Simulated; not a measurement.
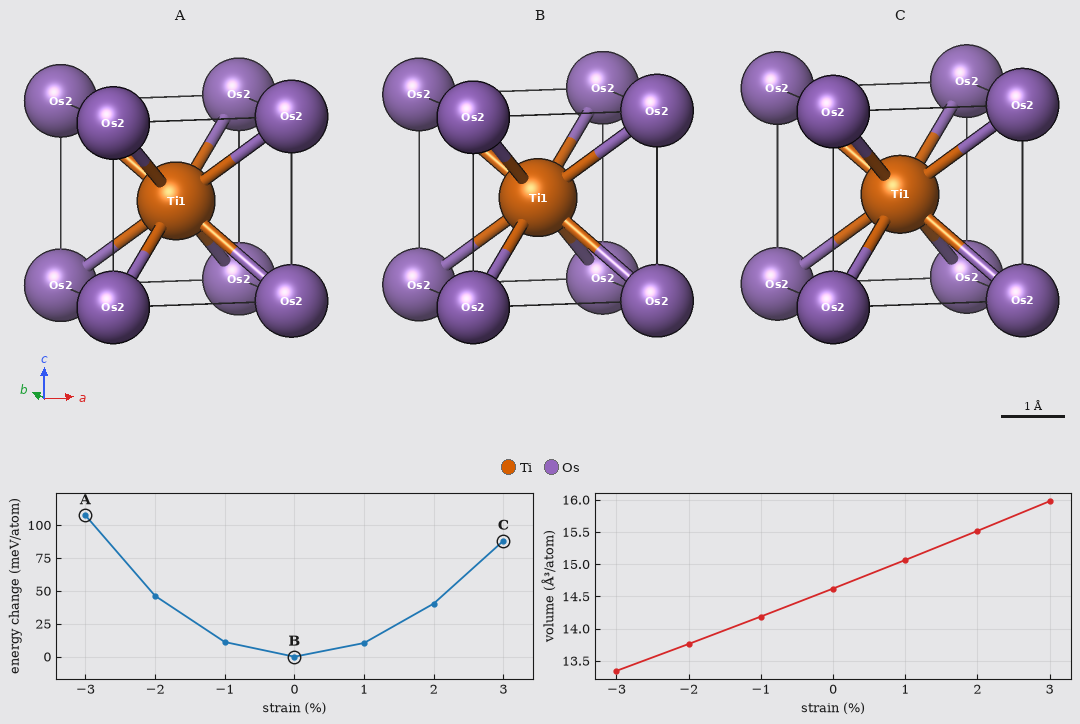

Members of a series of calculations on a crystal of TiOs (set up in Pm-3m), marked on the first curve. A ball-and-stick model of the cell of the calculation, seen slightly off an axis.

Theory: DFT r2SCAN, scalar-relativistic, plane waves, PAW. (plane-wave cutoff 500 eV; k-point mesh 14 × 14 × 14; occupations gaussian; smearing width 0.1 eV; no spin polarisation)

### Describe the series.

Equal strain along all axes, cell held, atoms relaxed. A (strain −3.0 %): energy change 107 meV/atom, volume 13.35 Å³ per atom. B (strain 0.0 %): energy change 0.0 meV/atom, volume 14.62 Å³ per atom. C (strain 3.0 %): energy change 88.1 meV/atom, volume 15.98 Å³ per atom. The rest compares A with C. The volume changes by +19.7 %, with a = b = c 2.988 → 3.173 Å (+6.2 %). Some distances before and after: Os–Ti 2.588 → 2.748 Å.

Run times: 7 of the runs behind this (r2SCAN single point; inputs of 2 atoms) took 3.6 to 10 s of wall time each (median 8.4 s), on one thread (processor not recorded). The program was a development build.
